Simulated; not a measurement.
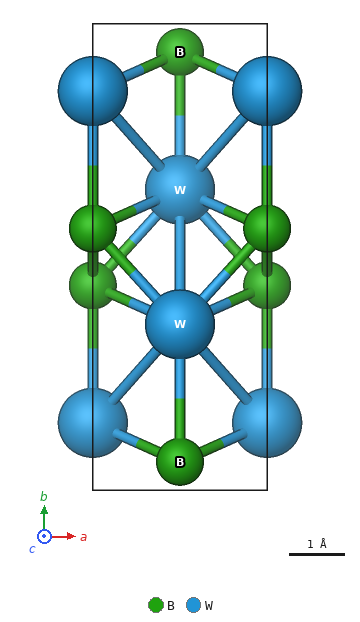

The structure (ball-and-stick view of the cell 2 times as large as that of the calculation, set on its symmetry axes, along the c axis).

Band-structure calculation of WB

The run: band-structure calculation of WB (Cmcm, 4 atoms in the cell). Method and program: DFT PBE, scalar-relativistic, plane waves, PAW, no spin polarisation.

The structure derives from a Materials Project entry. Figures and captions count atoms from 1; the log counts them from 0 in places.

**The input**
```yaml
crystal:
  lattice:
    - [1.5896848594, -4.2547249965, 0.0]
    - [1.5896848594, 4.2547249965, 0.0]
    - [0.0, 0.0, 3.1022322244]
  atoms:
    - { symbol: B, position: [0.5609919544, 0.4390080456, 0.25] }
    - { symbol: B, position: [0.4390080456, 0.5609919544, 0.75] }
    - { symbol: W, position: [0.8554418812, 0.1445581188, 0.25] }
    - { symbol: W, position: [0.1445581188, 0.8554418812, 0.75] }
basis:
  ecutwfc: 420
kpoints:
  mp_grid: { grid: [14, 14, 14] }
  band_path:
    path:
      - [[0.0, 0.0, 0.0], [-0.5, 0.5, 0.0], [-0.28489949, 0.71510051, 0.0]]
      - [[0.28489949, 0.28489949, 0.0], [0.0, 0.0, 0.0], [0.0, 0.0, 0.5], [0.28489949, 0.28489949, 0.5]]
      - [[-0.28489949, 0.71510051, 0.5], [-0.5, 0.5, 0.5], [-0.5, 0.5, 0.0]]
      - [[0.0, 0.0, 0.0], [0.0, 0.5, 0.0], [0.0, 0.5, 0.5], [0.0, 0.0, 0.5], [-0.5, 0.5, 0.5]]
    npoints: 14
hamiltonian:
  xc: pbe
scf:
  occupations: { method: gaussian, width: 0.1 }
  n_extra_bands: 10
output:
  forces: true
  stress: true
  eigenvalues: true
  populations: true
  dos: { projected: true, de: 0.02, nscf_kmesh: { grid: [21, 21, 21] } }
  bader: true
  write_density: true
  write_potential: true
  elf: true
  volumetric_format: npy
```

Launched with:
```bash
dft run input.yaml --threads 1 --pin off --max-ram 2560MiB --backend cpu --events-out ev --progress --plain --runs-dir out
```

**Log**
```
scf.n_extra_bands = 10 over 17 filled bands (N_el = 34.0): the run solves 27 bands
Engine: dft, aarch64-unknown-linux-gnu
Pseudopotentials: kind: paw
Pseudopotential: B, paw, valence charge 3, recommended cutoff 420 eV (normal), B.paw
Pseudopotential: W, paw, valence charge 14, recommended cutoff 420 eV (normal), W.paw
Functional definition: PBE
  parameter kappa = 0.804
  parameter beta = 0.06672455060314922
  exchange = pbe_x(kappa = kappa, mu = beta*pi^2/3)
  correlation = pbe_c(beta = beta)
Crystal: 4 atoms, lattice volume = 41.965 Å³
Basis set: ecut = 420 eV, 813 PW (Γ), exchange–correlation on 64×64×48 points (8 copies of the dense FFT grid, shifted against one another)
Bands: 27, of which v1, the nominal top of the filled ones, is band 17 counted from 1 (16 counted from 0)
Symmetry: 8 space group operations
Space group: Cmcm (ITA 63), of the structure as read, at distance tolerance 3.5e-5 Å
k-points: 456 of 2744
Non-local potential: B, projectors of the file, l = 0: 2, l = 1: 2, l = 2: 1
Non-local potential: W, projectors of the file, l = 0: 3, l = 1: 2, l = 2: 2, l = 3: 1
PAW form: soft (Blöchl's): semilocal exchange-correlation on the pseudo side does not see the compensation charge
PAW one-centre angular grid: B, 110 points (default); XC on 64 Gauss nodes
PAW one-centre angular grid: W, 590 points (default); XC on 64 Gauss nodes
Initial density: superposition of atomic densities (neutral atoms: chi_scale 0, normalization atom), corrected by the library's trained network
Initial wavefunctions: pseudopotential atomic-orbital guess
Functional: x = pbe(κ = 0.804, μ = 0.2195149727645171), c = pbe(β = 0.06672455060314922)
SCF iter   1: F=—  HF=-21082.917562 eV  |F-HF|=—  |Δ(HF+E_count)|=         —  Δρ=3.97e-3  dr2=6.06e-3  ethr=1.77e-3  ⟨swp⟩=5.1  Hψ=57713  notcnv=0  defer=510
preconditioner: auto → Kerker (q_TF=auto, 2.634 Å⁻¹)  [metal: Δε(μ)=0.004 eV  Ē_g=10.419 eV  σ=0.100 eV  W_gap=0.03  n_scr=12 (ndim 8)  ℏωp=24.3 eV  f_vac=0.000  D(μ)=1.66/eV (n_scr^D=12)]
SCF iter   2: F=—  HF=-21082.917047 eV  |F-HF|=—  |Δ(HF+E_count)|=   5.14e-4  Δρ=2.30e-3  dr2=2.21e-3  ethr=1.78e-5  ⟨swp⟩=1.0  Hψ=15960  notcnv=0  defer=526
SCF iter   3: F=—  HF=-21082.916729 eV  |F-HF|=—  |Δ(HF+E_count)|=   3.18e-4  Δρ=2.35e-4  dr2=2.89e-5  ethr=6.50e-6  ⟨swp⟩=2.1  Hψ=13983  notcnv=0  defer=526
SCF iter   4: F=—  HF=-21082.916721 eV  |F-HF|=—  |Δ(HF+E_count)|=   8.08e-6  Δρ=4.54e-5  dr2=3.44e-7  ethr=8.51e-8  ⟨swp⟩=2.0  Hψ=14528  notcnv=0  defer=526
iter 5 did not close the SCF: its close was put off for the readings that it lacked (scf_convergence_deferred on its scf_iter line)
SCF iter   5: F=-21082.916721 eV  HF=-21082.916721 eV  |F-HF|=1.42e-8  |Δ(HF+E_count)|=   1.01e-7  Δρ=6.82e-6  dr2=2.36e-8  ethr=1.01e-9  ⟨swp⟩=2.4  Hψ=15794  notcnv=0  defer=526
SCF iter   6: F=-21082.916721 eV  HF=-21082.916721 eV  |F-HF|=2.04e-10  |Δ(HF+E_count)|=   3.29e-9  Δρ=9.99e-7  dr2=4.07e-10  ethr=6.95e-11  ⟨swp⟩=10.7  Hψ=76311  notcnv=0
SCF 1 converged in 6 iterations: F = -21082.916721 eV  dr2 = 4.07e-10
  greatest PAW one-centre occupation: 1.000 electrons in one spin orbital (limit 2), on the W atom at site 3 (counted from 0), in its partial waves of l = 0
NSCF: frozen V_eff on 158 k-points
NSCF: frozen V_eff on 1331 k-points
SCF converged after 6 iterations
Free energy (F): -21082.916721 eV
Harris-Foulkes:  -21082.916721 eV  (|F-HF|=2.04e-10)
Internal energy: -21082.908411 eV  (E = F + TS)
E sigma→0 (E₀):  -21082.912566 eV
Entropy (-TS):   -0.008310 eV (-2.078 meV/atom)
Fermi energy:    21.497111 eV
--- Per-component energies (eV) ---
  E_band       = -132.855839
  E_kinetic    = 1005.032020
  E_local      = -1302.922610  (includes V_loc(G=0)·N_el)
  E_nonlocal   = 22.029503
  E_hartree    = 478.651751
  E_xc         = -601.350808
  E_vxc        = -558.169083  (∫ρ·V_xc dr)
  E_paw        = -17282.541798  (= ΣΔE_a)
  E_vpaw       = -256.129191  (= ΣTr[D̂ρ^β])
  E_aug_tail   = -0.000125  (compensation charges beyond the density's cutoff)
  E_ewald      = -3401.806343
  E_smearing   = -0.008310  (= −TS)
  E_closure    = 0.000000  (closes the sum)
  Σ components = -21082.916721   (vs F -21082.916721, Δ=0.00e0)
--- Forces (eV/Å), atoms counted from 1 ---
  atom   1  B      0.00000000     0.00099448    -0.00000000
  atom   2  B     -0.00000000    -0.00099448     0.00000000
  atom   3  W      0.00000000    -0.00192979     0.00000000
  atom   4  W     -0.00000000     0.00192979    -0.00000000
  max |Σ_I F_I| component: 1.11e-16 eV/Å
--- Stress (GPa, compression-positive) ---
        0.014042      -0.000000       0.000000
       -0.000000      -0.007366      -0.000000
        0.000000      -0.000000      -0.018479
  P = ⅓ Tr σ = -0.0039 GPa (-0.039 kbar)
--- Band table (eV; the first three rows and the last of 456) ---
  k-point 0: bands = ["-53.0940", "-52.9936", "-17.7692", "-17.4047", "-17.3950", "-17.1854", "-17.0102", "-16.9926", "7.3679", "12.5731", "16.0618", "16.4636", "16.8069", "17.0141", "18.7233", "20.1953", "20.7762", "21.4887", "22.6393", "22.6407", "23.7205", "25.4623", "25.5829", "28.6495", "28.8188", "28.8337", "29.5517"]
  k-point 1: bands = ["-53.0921", "-52.9942", "-17.7590", "-17.4063", "-17.4004", "-17.1866", "-17.0301", "-17.0000", "7.4550", "12.6558", "15.8367", "16.5335", "16.7457", "17.1072", "18.6278", "19.9407", "20.7619", "21.5884", "22.5711", "22.6728", "23.6751", "25.7141", "25.9483", "28.5225", "28.5930", "28.9350", "29.9035"]
  k-point 2: bands = ["-53.0868", "-52.9962", "-17.7292", "-17.4370", "-17.3879", "-17.1901", "-17.0859", "-17.0222", "7.7107", "12.8892", "15.2790", "16.5887", "16.7282", "17.3042", "18.3494", "19.3039", "20.7757", "21.8662", "22.5532", "22.7748", "23.6168", "25.9684", "27.0549", "27.9555", "28.4233", "29.2713", "30.7295"]
  k-point 455: bands = ["-53.0317", "-53.0317", "-17.8054", "-17.8054", "-17.2641", "-17.2641", "-17.0439", "-17.0439", "10.9581", "10.9581", "15.5425", "15.5425", "17.5583", "17.5583", "18.2376", "18.2376", "20.3513", "20.3513", "21.5148", "21.5148", "24.0214", "24.0214", "30.4189", "30.4189", "30.8288", "30.8288", "31.7461"]
--- Löwdin populations: 4 sites ---
  site symbol       q [e]
     0      B      3.5445
     1      B      3.5445
     2      W     13.3864
     3      W     13.3864
  spilling = 0.004064 (of n_electrons = 34.000000)
--- Bader charges: 4 sites ---
  site symbol  charge [e]  shift [e]
     0      B     -0.7559     0.0002
     1      B     -0.7559     0.0002
     2      W      0.7559     0.0002
     3      W      0.7559     0.0002
  estimated error of the sums over rays = 8.2e-4 e
```

**File bader_charges.tsv**
```
# site	symbol	x_ang	y_ang	z_ang	partial_charge_e	electrons	volume_ang3	relative_density_drop	shared_charge_e	partial_wave_shift_e
# quadrature_error_electrons = 8.2e-4
0	B	1.5897	-0.5190	0.7756	-0.75588	5.75588	7.86	-	-0.75588	0.00024
1	B	1.5897	0.5190	2.3267	-0.75585	5.75585	7.86	-	-0.75585	0.00024
2	W	1.5897	-3.0246	0.7756	0.75587	73.24413	13.12	-	0.75587	0.00024
3	W	1.5897	3.0246	2.3267	0.75586	73.24414	13.12	-	0.75586	0.00024
```

**File populations.tsv**
```
# site	symbol	l	j	q
# orbitals = lowdin
# n_electrons = 34.000000
# spilling = 0.004064
0	B	0_2S	-	0.829350
0	B	1_2P	-	2.715165
1	B	0_2S	-	0.829350
1	B	1_2P	-	2.715165
2	W	0_5S	-	1.941237
2	W	0_6S	-	0.493811
2	W	1_5P	-	5.985310
2	W	2_5D	-	4.966038
3	W	0_5S	-	1.941237
3	W	0_6S	-	0.493811
3	W	1_5P	-	5.985310
3	W	2_5D	-	4.966038
```

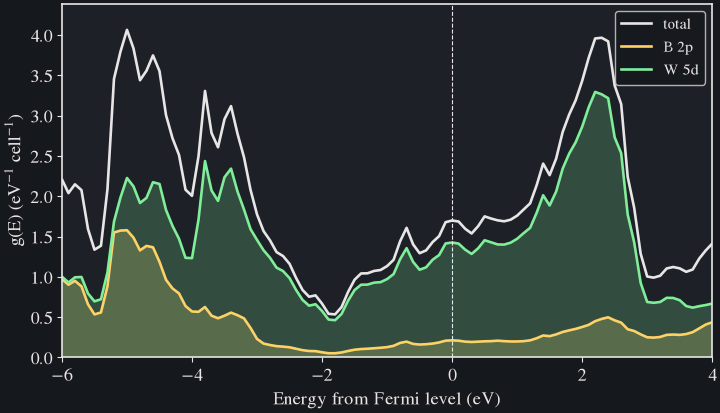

Density of states (projected on Löwdin-orthogonalised atomic shells), with energies from the Fermi level. There are states at the Fermi level: a metal at this level of theory.

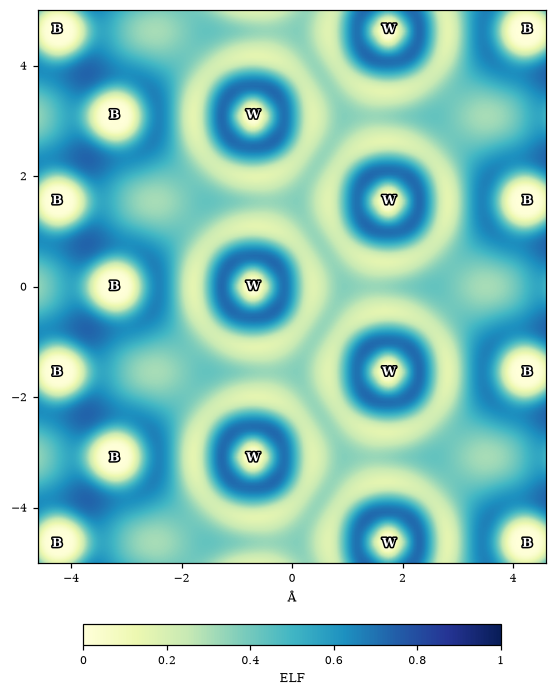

ELF on the (100) plane of the conventional cell. The plane passes through B and W nuclei. B–B (1.87 Å): the ELF peaks at about 0.75 between the atoms (localised, shared-pair bonding). B–W (2.51 Å): the ELF is about 0.25 at the midpoint. W–W (2.91 Å): the ELF is about 0.35 at the midpoint; no localised pair between them. The strong features right at W lie inside the PAW spheres (semicore, d or f shells) and say nothing about bonding. The plotted fields are those of the smooth pseudo-waves, so they aren't physical inside the PAW spheres.

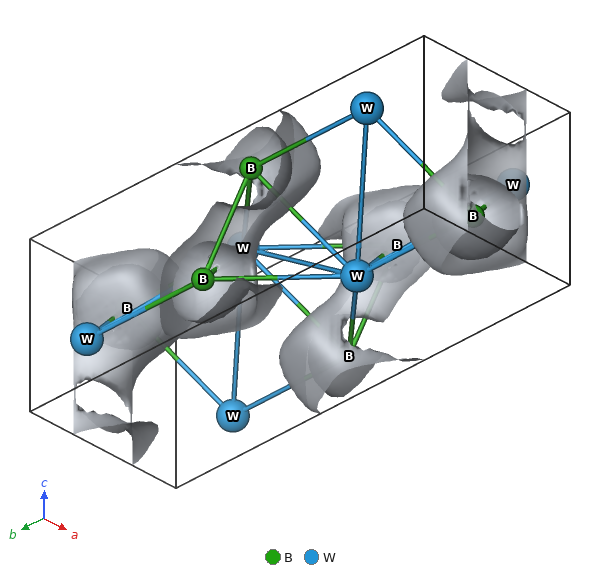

Isosurface of the ELF at 0.6 (grey), seen at an oblique angle. Core shells and regions of very low density are left out. Sticks mark near contacts. The outline is the cell set on symmetry axes. Along the contacts the grid gives the following. B–W (2.33 Å): the ELF is about 0.30 at the midpoint.

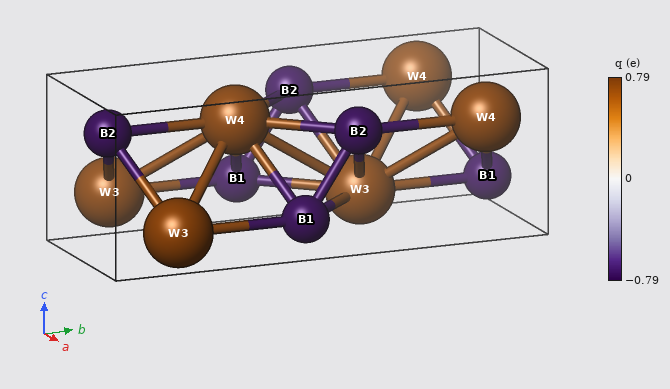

Bader charges, as the colour of each atom (ball-and-stick view of the cell 2 times as large as that of the calculation, set on its symmetry axes, seen slightly off an axis; atoms are numbered from 1 in the order of the input). By element: B −0.76 and W +0.76 e.

**Results in brief**

- outcome: converged
- space group (tolerance 0.01 Å): Cmcm (63)
- electrons treated: 34
- free energy: −21082.9167 eV
- Fermi energy: 21.497 eV
- gap on the k-point mesh: none (metallic)
- pressure: 0.00 GPa
- largest force (length of the vector): 0.002 eV/Å
- hardware: 1 thread of Arm Neoverse V2, 128 GiB of memory available, shared host
- wall time: 2 min
- peak memory: 1.1 GiB

**Notes**

Spin–orbit coupling is left out, which matters for W.
